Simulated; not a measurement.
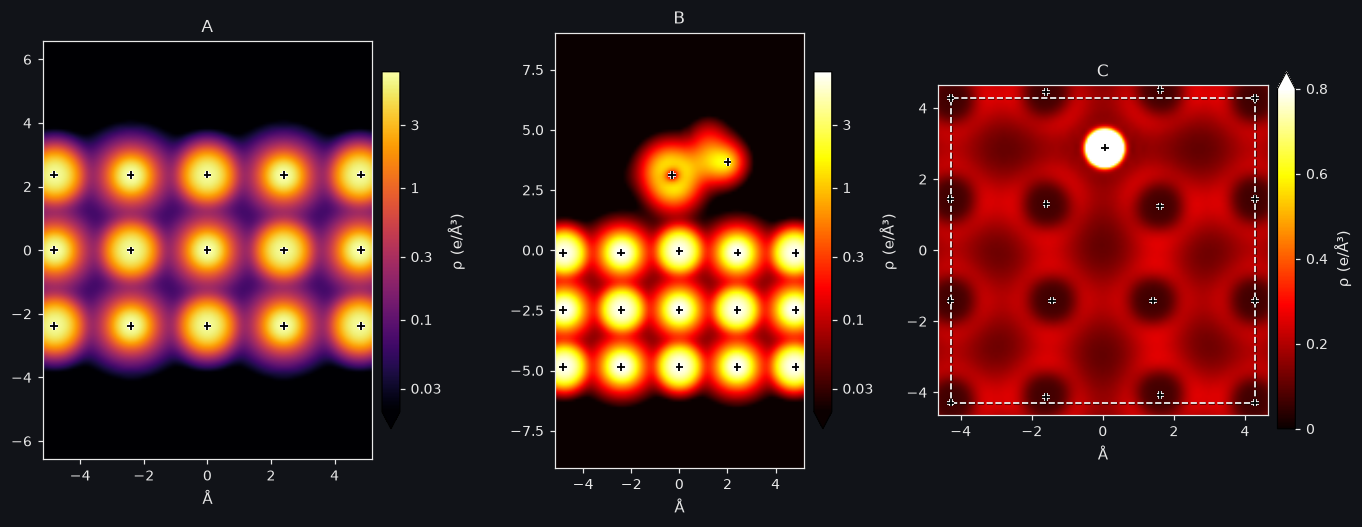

The valence charge density (pseudo) of 3 systems, each on a plane through atoms (crosses mark nuclei in the plane).

All numbers below come from DFT PBE, scalar-relativistic, plane waves, PAW.

System 1: LiAl₂₇ (cell with a defect), the (011) plane of the calculation cell. 

```yaml
crystal:
  lattice:
    - [0.00000, 6.06243, -6.06243]
    - [-6.06243, 0.00000, -6.06243]
    - [-6.06243, 6.06243, 0.00000]
  atoms:
    - { symbol: Al, position: [0.66862, 0.66563, 0.00076] }
    - { symbol: Al, position: [0.35749, 0.69166, 0.97529] }
    - { symbol: Al, position: [0.66449, 0.33391, 0.00079] }
    - { symbol: Al, position: [0.98096, 0.68470, 0.98216] }
    - { symbol: Al, position: [0.35438, 0.31108, 0.97844] }
    - { symbol: Al, position: [0.66792, 0.99912, 0.00082] }
    - { symbol: Al, position: [0.99881, 0.33220, 0.99922] }
    - { symbol: Al, position: [0.33293, 0.00055, 0.00075] }
    - { symbol: Al, position: [0.99956, 0.00072, 0.99983] }
    - { symbol: Al, position: [0.66277, 0.66769, 0.33472] }
    - { symbol: Al, position: [0.33299, 0.66618, 0.33310] }
    - { symbol: Al, position: [0.66852, 0.33417, 0.33223] }
    - { symbol: Al, position: [0.98002, 0.68558, 0.35288] }
    - { symbol: Al, position: [0.35531, 0.31012, 0.35682] }
    - { symbol: Al, position: [0.66794, 0.99909, 0.33224] }
    - { symbol: Al, position: [0.98300, 0.31680, 0.35001] }
    - { symbol: Al, position: [0.33364, 0.99848, 0.33391] }
    - { symbol: Al, position: [0.00153, 0.00043, 0.33215] }
    - { symbol: Al, position: [0.66843, 0.66563, 0.66525] }
    - { symbol: Al, position: [0.33320, 0.66643, 0.66695] }
    - { symbol: Al, position: [0.66831, 0.33419, 0.66537] }
    - { symbol: Al, position: [0.00151, 0.66553, 0.66669] }
    - { symbol: Al, position: [0.33289, 0.33414, 0.66672] }
    - { symbol: Al, position: [0.66826, 0.99997, 0.66605] }
    - { symbol: Al, position: [0.99902, 0.33239, 0.66911] }
    - { symbol: Al, position: [0.33294, 0.00035, 0.66604] }
    - { symbol: Al, position: [0.00155, 0.00025, 0.66614] }
    - { symbol: Li, position: [0.17677, 0.50063, 0.16241] }
```

System 2: CaO (slab), the (110) plane of the calculation cell, a cut from vacuum to vacuum. 

```cif
data_structure
_symmetry_space_group_name_H-M 'P 1'
_symmetry_Int_Tables_number 1
_cell_length_a 6.8320
_cell_length_b 6.8320
_cell_length_c 20.8309
_cell_angle_alpha 90.000
_cell_angle_beta 90.000
_cell_angle_gamma 90.000
_cell_volume 972.29
loop_
_atom_site_label
_atom_site_type_symbol
_atom_site_fract_x
_atom_site_fract_y
_atom_site_fract_z
_atom_site_occupancy
Ca1 Ca 0.25000 0.25000 0.38404 1
Ca2 Ca 0.25000 0.75000 0.38404 1
Ca3 Ca 0.75000 0.25000 0.38404 1
Ca4 Ca 0.75000 0.75000 0.38404 1
O1 O 0.50000 0.50000 0.38404 1
O2 O 0.50000 0.00000 0.38404 1
O3 O 0.00000 0.50000 0.38404 1
O4 O 0.00000 0.00000 0.38404 1
Ca5 Ca 0.50000 0.50000 0.49795 1
Ca6 Ca 0.50000 0.00000 0.49795 1
Ca7 Ca 0.00000 0.50000 0.49795 1
Ca8 Ca 0.00000 0.00000 0.49795 1
O5 O 0.75000 0.75000 0.49807 1
O6 O 0.75000 0.25000 0.49807 1
O7 O 0.25000 0.75000 0.49807 1
O8 O 0.25000 0.25000 0.49807 1
Ca9 Ca 0.75000 0.75000 0.61217 1
Ca10 Ca 0.75000 0.25000 0.61217 1
Ca11 Ca 0.25000 0.75000 0.61217 1
Ca12 Ca 0.25000 0.25000 0.61217 1
O9 O 0.00000 0.00000 0.61152 1
O10 O 0.00000 0.50000 0.61152 1
O11 O 0.50000 0.00000 0.61152 1
O12 O 0.50000 0.50000 0.61152 1
```

System 3: Ca₁₂H₆C₂SO₁₂ (slab), the (11̄0) plane of the calculation cell, a cut from vacuum to vacuum. 

Question: Which map belongs to which system?

Answer: Panel A is system 2, CaO: the plane holds Ca and O. Ca–O (2.38 Å): ρ is about 0.27 e/Å³ halfway. Panel B is system 3, Ca₁₂H₆C₂SO₁₂: the plane holds Ca, O, S and H. Ca–O (2.37 Å): ρ at the midpoint is about 0.27 e/Å³. Panel C is system 1, LiAl₂₇: the plane holds Al and Li. Li–Al (2.25 Å): ρ at the midpoint is about 0.21 e/Å³.

Wall times: PBE single point (33 atoms), 11 s; PBE relaxation (2 runs, 24 to 28 atoms), 21 to 35 s each. They ran on 4 threads of Intel Xeon 6975P-C (Granite Rapids) or Intel Xeon Platinum 8488C (Sapphire Rapids). Launch command of the longest: `dft run input.yaml --threads 4 --pin off --max-ram 8192MiB --backend cpu --events-out ev --progress --plain --runs-dir out`. Each time covers all that its run computed. The hosts were shared with other jobs. The program was a development build.
